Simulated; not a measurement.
**Al9Ga9N18O (charge −1): geometry relaxation (part 1 of 4)**

Al9Ga9N18O (defect cell, 37 atoms in the cell, total charge −1), computed with DFT PBE, scalar-relativistic, plane waves, PAW, spin-polarised.

The structure derives from a Materials Project entry. It belongs to a series of runs on one base structure; here: O interstitial, charge -1, atoms relaxed at the host's cell.

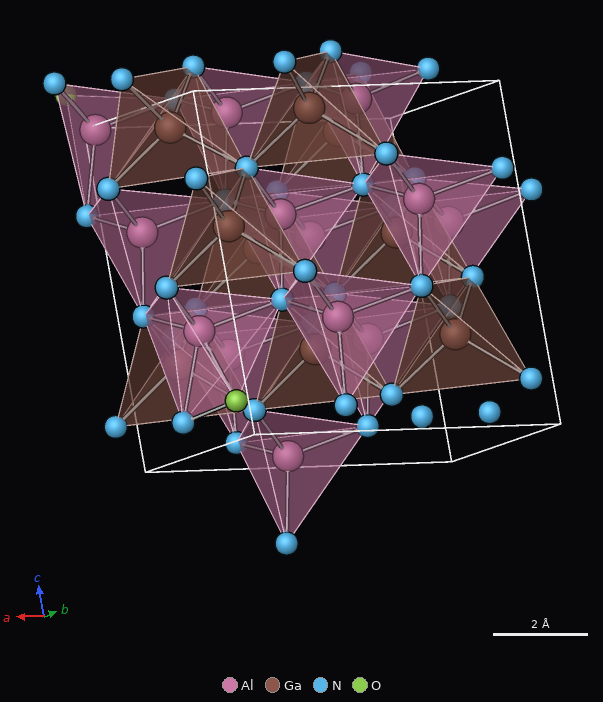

Figure 1. The input geometry (polyhedral view of the cell of the calculation, seen at an oblique angle; polyhedra are completed across the faces of the cell). An atom can appear more than once, as a periodic image.

**The input**
```yaml
crystal:
  lattice:
    - [4.7583312073, -2.7472238035, -5.1427755738]
    - [-4.7583312073, -2.7472238034, -5.1427755738]
    - [1.0e-10, 5.4944476069, -5.1427755738]
  atoms:
    - { symbol: Al, position: [-0.0186092028, 0.0465185306, -0.0087680412], spin: 0.125 }
    - { symbol: Al, position: [0.6610554039, 0.0004995675, 0.3322938542] }
    - { symbol: Al, position: [0.3484746344, 0.6623403738, -0.0055442871] }
    - { symbol: Al, position: [0.3293750204, 0.0002633456, 0.6655964711] }
    - { symbol: Al, position: [-0.0077311116, 0.6624126764, 0.3381618077] }
    - { symbol: Al, position: [0.6560164506, 0.3412501687, -0.0007141808] }
    - { symbol: Al, position: [0.6628805241, 0.6672605236, 0.6672481663] }
    - { symbol: Al, position: [0.3266799131, 0.3341101598, 0.3312925436] }
    - { symbol: Al, position: [-0.0045754236, 0.3308406598, 0.6619691415] }
    - { symbol: Ga, position: [0.280764408, 0.2821156461, 0.9399963571] }
    - { symbol: Ga, position: [0.9384248001, 0.283367779, 0.2806024507] }
    - { symbol: Ga, position: [0.6132445065, 0.9472508897, 0.9448602936], spin: 0.125 }
    - { symbol: Ga, position: [0.6075660146, 0.2783735934, 0.6092122421] }
    - { symbol: Ga, position: [0.2706502491, 0.9486646547, 0.2753705045] }
    - { symbol: Ga, position: [0.9424784238, 0.5938051173, 0.9364881953], spin: 0.125 }
    - { symbol: Ga, position: [0.9410442768, 0.941991916, 0.6111583616] }
    - { symbol: Ga, position: [0.6085555967, 0.615644711, 0.2788554248], spin: 0.125 }
    - { symbol: Ga, position: [0.275824485, 0.6114516193, 0.6086442323] }
    - { symbol: "N", position: [0.4046769604, 0.4067160778, 0.0717982554] }
    - { symbol: "N", position: [0.0671976998, 0.4028119759, 0.4114494592] }
    - { symbol: "N", position: [0.7224921743, 0.0943316672, 0.0666462192], spin: 0.125 }
    - { symbol: "N", position: [0.7361383814, 0.4074504074, 0.7398143316] }
    - { symbol: "N", position: [0.4001201009, 0.0740951261, 0.40622418] }
    - { symbol: "N", position: [0.0955097842, 0.6578276049, 0.0751222592], spin: 0.125 }
    - { symbol: "N", position: [0.0683365276, 0.0724584642, 0.7396633249] }
    - { symbol: "N", position: [0.7338151633, 0.7380182209, 0.4133999379], spin: 0.125 }
    - { symbol: "N", position: [0.4045481785, 0.7408695081, 0.7376393842] }
    - { symbol: "N", position: [0.1216643393, 0.1381513601, 0.1208834473] }
    - { symbol: "N", position: [0.7870812494, 0.1221466538, 0.4564290375] }
    - { symbol: "N", position: [0.4540828833, 0.7952442975, 0.1219739215] }
    - { symbol: "N", position: [0.4551523536, 0.1221361884, 0.7878164296] }
    - { symbol: "N", position: [0.1206421845, 0.789398487, 0.4549102671] }
    - { symbol: "N", position: [0.7814771033, 0.4579986101, 0.1245317569] }
    - { symbol: "N", position: [0.7901314592, 0.7871182142, 0.7938939745] }
    - { symbol: "N", position: [0.4529514337, 0.4565936939, 0.454027292] }
    - { symbol: "N", position: [0.1246025633, 0.4488583523, 0.779903723] }
    - { symbol: O, position: [0.976931382, 0.8341933241, 0.1157941137], spin: 0.125 }
  host:
    lattice:
      - [3.1722208049, 0.0, 0.0]
      - [-1.5861104024, 2.7472238034, 0.0]
      - [0.0, 0.0, 5.1427755738]
    atoms:
      - { symbol: Al, position: [0.0, 0.0, 0.9992953872] }
      - { symbol: Ga, position: [0.6666666667, 0.3333333333, 0.4972710445] }
      - { symbol: "N", position: [0.6666666667, 0.3333333333, 0.1116634303] }
      - { symbol: "N", position: [0.0, 0.0, 0.628170148] }
total_charge: -1
basis:
  ecutwfc: 420
  xc_grid: 2
kpoints:
  mp_grid: { grid: [2, 2, 2], shift: [0.5, 0.5, 0.5] }
hamiltonian:
  xc: pbe
scf:
  occupations: { method: gaussian, width: 0.01 }
output:
  forces: true
  stress: false
  eigenvalues: true
  populations: true
  charged_corrections:
    defect_position: [0.79861111, 0.79861111, 0.11111111]
    epsilon: [[9.3114, 0.0, 0.0], [0.0, 9.3114, 0.0], [0.0, 0.0, 10.5144]]
  write_density: true
  write_potential: true
  elf: true
  volumetric_format: npy
magnetization:
  spin_polarized: true
relax:
  adjacent_minimum: "off"
  f_tol: 0.025
  max_steps: 45
```

Launched with:
```bash
dft run input.yaml --threads 4 --pin off --max-ram 10240MiB --backend cpu --events-out ev --progress --plain --runs-dir out
```

**What the program printed**
```
Engine: dft, aarch64-unknown-linux-gnu
Pseudopotentials: kind: paw
Pseudopotential: Al, paw, valence charge 3, recommended cutoff 420 eV (normal), Al.paw
Pseudopotential: Ga, paw, valence charge 13, recommended cutoff 420 eV (normal), Ga.paw
Pseudopotential: N, paw, valence charge 5, recommended cutoff 420 eV (normal), N.paw
Pseudopotential: O, paw, valence charge 6, recommended cutoff 420 eV (normal), O.paw
Functional definition: PBE
  parameter kappa = 0.804
  parameter beta = 0.06672455060314922
  exchange = pbe_x(kappa = kappa, mu = beta*pi^2/3)
  correlation = pbe_c(beta = beta)
Crystal: 37 atoms, lattice volume = 403.364 Å³
Basis set: ecut = 420 eV, 7913 PW (Γ), exchange–correlation on 108×108×108 points (8 copies of the dense FFT grid, shifted against one another)
Bands: 158, of which v1, the nominal top of the filled ones, is band 121 counted from 1 (120 counted from 0)
Symmetry: 1 space group operations
Space group: P1 (ITA 1), of the structure as read, at distance tolerance 7.4e-5 Å
Magnetic group: BNS 1.1 (UNI 1), of the structure as read, at distance tolerance 7.4e-5 Å
k-points: 4 of 8 (time reversal used)
Non-local potential: Al, projectors of the file, l = 0: 2, l = 1: 2, l = 2: 1
Non-local potential: Ga, projectors of the file, l = 0: 2, l = 1: 2, l = 2: 3, l = 3: 1
Non-local potential: N, projectors of the file, l = 0: 2, l = 1: 2, l = 2: 1
Non-local potential: O, projectors of the file, l = 0: 2, l = 1: 2, l = 2: 1
PAW form: soft (Blöchl's): semilocal exchange-correlation on the pseudo side does not see the compensation charge
PAW one-centre angular grid: Al, 110 points (default); XC on 64 Gauss nodes
PAW one-centre angular grid: Ga, 590 points (default); XC on 64 Gauss nodes
PAW one-centre angular grid: N, 110 points (default); XC on 64 Gauss nodes
PAW one-centre angular grid: O, 110 points (default); XC on 64 Gauss nodes
Initial density: superposition of atomic densities (chi_scale 0.1, normalization cell, long waves kept (reshape's long-wave potential 0.38 eV rms))
Starting moments: Σ|m| = 1 μB on 8 of 37 sites
Initial wavefunctions: pseudopotential atomic-orbital guess
Functional: x = pbe(κ = 0.804, μ = 0.2195149727645171), c = pbe(β = 0.06672455060314922)
SCF iter   1: F=—  HF=-46399.796603 eV  |F-HF|=—  |Δ(HF+E_count)|=         —  Δρ=6.17e-2 (↑6.01e-2 ↓6.17e-2)  dr2=6.87e1  dr2_m=1.32e-1  M=0.336 μB ∫|m|=0.377 μB  β_m=0.30  ethr=3.10e-3  ⟨swp⟩=6.0  Hψ=4925  notcnv=0  defer=1
preconditioner: auto → Kerker (q_TF=auto, 2.504 Å⁻¹)  [metal: Δε(μ)=0.005 eV  Ē_g=16.155 eV  σ=0.010 eV  W_gap=0.25  n_scr=94 (ndim 8)  ℏωp=28.7 eV  f_vac=0.000  D(μ)=37.57/eV (n_scr^D=450)]
spin=Collinear: Kerker preconditioning applied to the charge; magnetization (m = ρ↑ − ρ↓) channel mixes plain (no charge-response kernel on spin).
SCF iter   2: F=—  HF=-46387.702812 eV  |F-HF|=—  |Δ(HF+E_count)|=    1.21e1  Δρ=3.69e-2 (↑3.57e-2 ↓3.69e-2)  dr2=2.60e1  dr2_m=6.76e-2  M=0.437 μB ∫|m|=0.468 μB  β_m=0.30  ethr=3.10e-3  ⟨swp⟩=2.0  Hψ=2220  notcnv=0  defer=232
preconditioner: auto → Resta (q_TF=auto, 2.504 Å⁻¹)  ε∞=4.2  [insulator: Δε(μ)=0.013 eV  Ē_g=15.978 eV  σ=0.010 eV  W_gap=0.64  n_scr=94 (ndim 8)  ℏωp=28.7 eV  f_vac=0.000  D(μ)=29.58/eV (n_scr^D=328)  ε∞_Penn≈4.2]
spin=Collinear: Resta preconditioning applied to the charge; magnetization (m = ρ↑ − ρ↓) channel mixes plain (no charge-response kernel on spin).
SCF iter   3: F=—  HF=-46381.224345 eV  |F-HF|=—  |Δ(HF+E_count)|=    6.48e0  Δρ=1.72e-2 (↑1.61e-2 ↓1.72e-2)  dr2=3.55e0  dr2_m=3.45e-2  M=0.487 μB ∫|m|=0.509 μB  β_m=0.30  ethr=3.10e-3  ⟨swp⟩=2.8  Hψ=2440  notcnv=0  defer=234
SCF iter   4: F=—  HF=-46380.414503 eV  |F-HF|=—  |Δ(HF+E_count)|=   8.10e-1  Δρ=4.90e-3 (↑4.84e-3 ↓4.90e-3)  dr2=2.60e-1  dr2_m=1.74e-2  M=0.500 μB ∫|m|=0.517 μB  β_m=0.30  ethr=1.47e-3  ⟨swp⟩=3.0  Hψ=2532  notcnv=0  defer=234
SCF iter   5: F=—  HF=-46380.415555 eV  |F-HF|=—  |Δ(HF+E_count)|=   1.05e-3  Δρ=3.16e-3 (↑3.16e-3 ↓2.67e-3)  dr2=6.87e-2  dr2_m=8.87e-3  M=0.500 μB ∫|m|=0.517 μB  β_m=0.30  ethr=1.08e-4  ⟨swp⟩=3.9  Hψ=1698  notcnv=0  defer=234
SCF iter   6: F=—  HF=-46380.425578 eV  |F-HF|=—  |Δ(HF+E_count)|=   1.00e-2  Δρ=1.65e-3 (↑1.65e-3 ↓1.36e-3)  dr2=1.09e-2  dr2_m=4.61e-3  M=0.500 μB ∫|m|=0.517 μB  β_m=0.30  ethr=2.85e-5  ⟨swp⟩=2.5  Hψ=2279  notcnv=0  defer=234
SCF iter   7: F=—  HF=-46380.429394 eV  |F-HF|=—  |Δ(HF+E_count)|=   3.82e-3  Δρ=9.13e-4 (↑9.13e-4 ↓8.56e-4)  dr2=1.51e-3  dr2_m=2.41e-3  M=0.500 μB ∫|m|=0.518 μB  β_m=0.30  ethr=4.53e-6  ⟨swp⟩=2.4  Hψ=2190  notcnv=0  defer=234
Mixer restart at iter 7: flushing history
spin-set hold released at iteration 7 (site moments contracting): the magnetisation degrees of freedom join the quasi-Newton model from the next iteration; the mixer history was flushed
SCF iter   8: F=—  HF=-46380.430033 eV  |F-HF|=—  |Δ(HF+E_count)|=   6.39e-4  Δρ=6.56e-4 (↑6.56e-4 ↓6.29e-4)  dr2=8.22e-4  dr2_m=1.27e-3  M=0.500 μB ∫|m|=0.518 μB  β_m=0.65  ethr=6.28e-7  ⟨swp⟩=1.8  Hψ=1200  notcnv=0  defer=234
SCF iter   9: F=—  HF=-46380.431112 eV  |F-HF|=—  |Δ(HF+E_count)|=   1.08e-3  Δρ=7.27e-5 (↑7.27e-5 ↓5.96e-5)  dr2=4.06e-5  dr2_m=8.22e-6  M=0.500 μB ∫|m|=0.521 μB  β_m=0.77  ethr=3.41e-7  ⟨swp⟩=2.2  Hψ=2062  notcnv=0  defer=234
SCF iter  10: F=—  HF=-46380.431148 eV  |F-HF|=—  |Δ(HF+E_count)|=   3.63e-5  Δρ=3.56e-5 (↑2.60e-5 ↓3.56e-5)  dr2=1.24e-5  dr2_m=9.98e-7  M=0.500 μB ∫|m|=0.522 μB  β_m=0.80  ethr=6.48e-9  ⟨swp⟩=18.1  Hψ=12495  notcnv=0
SCF iter  11: F=-46380.431153 eV  HF=-46380.431153 eV  |F-HF|=3.06e-7  |Δ(HF+E_count)|=   5.03e-6  Δρ=8.74e-6 (↑8.74e-6 ↓6.71e-6)  dr2=1.01e-6  dr2_m=2.47e-8  M=0.500 μB ∫|m|=0.522 μB  ethr=5.14e-9  ⟨swp⟩=9.6  Hψ=9365  notcnv=0
SCF 1 converged in 11 iterations: F = -46380.431153 eV  dr2 = 1.01e-6
  greatest PAW one-centre occupation: 0.996 electrons in one spin orbital (limit 2), on the Ga atom at site 14 (counted from 0), in its partial waves of l = 2
relax step   1: F+E_penalty+E_count = -46380.43115259 eV  Δ(F+E_penalty+E_count) = +0.000e0 eV  max|allowed force component| = 1.278e0 eV/Å  Δτ_max = 0.0000 Å  (11 SCF iters, dr2 threshold 1.56e-5 eV, accepted)
Initial density: handed on by an earlier stage of this run
Starting moments: Σ|m| = 1 μB on 8 of 37 sites; this step starts from the density that it was given
Initial wavefunctions: those handed on with the density
iter 1 solved again at ethr=4.99e-6 eV; its pass at ethr=3.10e-3 eV (dr2=1.20e-2 eV) is discarded
SCF iter   1: F=—  HF=-46380.520231 eV  |F-HF|=—  |Δ(HF+E_count)|=         —  Δρ=1.24e-3 (↑1.17e-3 ↓1.24e-3)  dr2=1.25e-2  dr2_m=2.04e-4  M=0.500 μB ∫|m|=0.522 μB  β_m=0.30  ethr=4.99e-6  ⟨swp⟩=2.0  Hψ=3520  notcnv=0  defer=239
preconditioner: auto → Resta (q_TF=auto, 2.504 Å⁻¹)  ε∞=4.4  [insulator: Δε(μ)=0.014 eV  Ē_g=15.582 eV  σ=0.010 eV  W_gap=0.67  n_scr=94 (ndim 8)  ℏωp=28.7 eV  f_vac=0.000  D(μ)=19.63/eV (n_scr^D=196)  ε∞_Penn≈4.4]
spin=Collinear: Resta preconditioning applied to the charge; magnetization (m = ρ↑ − ρ↓) channel mixes plain (no charge-response kernel on spin).
SCF iter   2: F=—  HF=-46380.518712 eV  |F-HF|=—  |Δ(HF+E_count)|=   1.52e-3  Δρ=8.50e-4 (↑7.96e-4 ↓8.50e-4)  dr2=5.61e-3  dr2_m=1.14e-4  M=0.500 μB ∫|m|=0.522 μB  β_m=0.58  ethr=4.99e-6  ⟨swp⟩=2.0  Hψ=1645  notcnv=0  defer=239
SCF iter   3: F=—  HF=-46380.517864 eV  |F-HF|=—  |Δ(HF+E_count)|=   8.48e-4  Δρ=2.04e-4 (↑2.04e-4 ↓1.83e-4)  dr2=4.70e-4  dr2_m=1.02e-5  M=0.500 μB ∫|m|=0.522 μB  β_m=0.57  ethr=2.33e-6  ⟨swp⟩=2.1  Hψ=2039  notcnv=0  defer=239
iter 4 did not close the SCF: its close was put off for a magnetic moment that had not settled (scf_convergence_deferred on its scf_iter line)
SCF iter   4: F=-46380.517822 eV  HF=-46380.517830 eV  |F-HF|=8.04e-6  |Δ(HF+E_count)|=   3.39e-5  Δρ=6.39e-5 (↑6.39e-5 ↓4.92e-5)  dr2=5.05e-5  dr2_m=2.06e-6  M=0.500 μB ∫|m|=0.522 μB  β_m=0.78  ethr=4.15e-8  ⟨swp⟩=14.0  Hψ=10614  notcnv=0
SCF iter   5: F=-46380.517831 eV  HF=-46380.517838 eV  |F-HF|=6.74e-6  |Δ(HF+E_count)|=   7.64e-6  Δρ=2.65e-5 (↑2.65e-5 ↓2.39e-5)  dr2=1.03e-5  dr2_m=1.46e-7  M=0.500 μB ∫|m|=0.522 μB  ethr=2.10e-8  ⟨swp⟩=9.0  Hψ=8878  notcnv=0
SCF 2 converged in 5 iterations: F = -46380.517831 eV  dr2 = 1.03e-5
[... from here on the iterations of each SCF are left out, up to the last one ...]
relax step   2: F+E_penalty+E_count = -46380.51783100 eV  Δ(F+E_penalty+E_count) = -8.668e-2 eV  max|allowed force component| = 7.449e-1 eV/Å  Δτ_max = 0.0263 Å  (5 SCF iters, dr2 threshold 1.00e-4 eV, accepted)
preconditioner: auto → Kerker (q_TF=auto, 2.504 Å⁻¹)  [metal: Δε(μ)=0.006 eV  Ē_g=15.584 eV  σ=0.010 eV  W_gap=0.31  n_scr=94 (ndim 8)  ℏωp=28.7 eV  f_vac=0.000  D(μ)=26.11/eV (n_scr^D=280)]
spin=Collinear: Kerker preconditioning applied to the charge; magnetization (m = ρ↑ − ρ↓) channel mixes plain (no charge-response kernel on spin).
preconditioner: auto → Resta (q_TF=auto, 2.504 Å⁻¹)  ε∞=4.4  [insulator: Δε(μ)=0.010 eV  Ē_g=15.587 eV  σ=0.010 eV  W_gap=0.53  n_scr=94 (ndim 8)  ℏωp=28.7 eV  f_vac=0.000  D(μ)=21.72/eV (n_scr^D=202)  ε∞_Penn≈4.4]
spin=Collinear: Resta preconditioning applied to the charge; magnetization (m = ρ↑ − ρ↓) channel mixes plain (no charge-response kernel on spin).
SCF 3 converged in 8 iterations: F = -46380.573947 eV  dr2 = 1.53e-7
relax step   3: F+E_penalty+E_count = -46380.57394719 eV  Δ(F+E_penalty+E_count) = -5.612e-2 eV  max|allowed force component| = 1.606e-1 eV/Å  Δτ_max = 0.0344 Å  (8 SCF iters, dr2 threshold 3.47e-5 eV, accepted)
preconditioner: auto → Resta (q_TF=auto, 2.504 Å⁻¹)  ε∞=4.4  [insulator: Δε(μ)=0.021 eV  Ē_g=15.589 eV  σ=0.010 eV  W_gap=0.86  n_scr=94 (ndim 8)  ℏωp=28.7 eV  f_vac=0.000  D(μ)=9.76/eV (n_scr^D=62)  ε∞_Penn≈4.4]
spin=Collinear: Resta preconditioning applied to the charge; magnetization (m = ρ↑ − ρ↓) channel mixes plain (no charge-response kernel on spin).
SCF 4 converged in 7 iterations: F = -46380.579319 eV  dr2 = 5.58e-8
relax step   4: F+E_penalty+E_count = -46380.57931945 eV  Δ(F+E_penalty+E_count) = -5.372e-3 eV  max|allowed force component| = 6.084e-2 eV/Å  Δτ_max = 0.0157 Å  (7 SCF iters, dr2 threshold 1.61e-6 eV, accepted)
preconditioner: auto → Resta (q_TF=auto, 2.504 Å⁻¹)  ε∞=4.4  [insulator: Δε(μ)=0.034 eV  Ē_g=15.594 eV  σ=0.010 eV  W_gap=0.99  n_scr=94 (ndim 8)  ℏωp=28.7 eV  f_vac=0.000  D(μ)=1.73/eV (n_scr^D=6)  ε∞_Penn≈4.4]
spin=Collinear: Resta preconditioning applied to the charge; magnetization (m = ρ↑ − ρ↓) channel mixes plain (no charge-response kernel on spin).
SCF 5 converged in 9 iterations: F = -46380.577545 eV  dr2 = 3.78e-9
relax step   5: F+E_penalty+E_count = -46380.57754537 eV  Δ(F+E_penalty+E_count) = +1.774e-3 eV  max|allowed force component| = 1.582e-1 eV/Å  Δτ_max = 0.0411 Å  (9 SCF iters, rejected (line search))
preconditioner: auto → Resta (q_TF=auto, 2.504 Å⁻¹)  ε∞=4.4  [insulator: Δε(μ)=0.032 eV  Ē_g=15.600 eV  σ=0.010 eV  W_gap=0.97  n_scr=94 (ndim 8)  ℏωp=28.7 eV  f_vac=0.000  D(μ)=2.86/eV (n_scr^D=12)  ε∞_Penn≈4.4]
spin=Collinear: Resta preconditioning applied to the charge; magnetization (m = ρ↑ − ρ↓) channel mixes plain (no charge-response kernel on spin).
SCF 6 converged in 8 iterations: F = -46380.582683 eV  dr2 = 4.77e-9
relax step   6: F+E_penalty+E_count = -46380.58268276 eV  Δ(F+E_penalty+E_count) = -3.363e-3 eV  max|allowed force component| = 4.640e-2 eV/Å  Δτ_max = 0.0206 Å  (8 SCF iters, accepted)
```

Cost: the PBE relaxation behind this (37 atoms in its input) took 4.5 min of wall time on 4 threads of Arm Neoverse V2, with a peak memory of 1.6 GiB. The machine was shared, and the program was a development build.
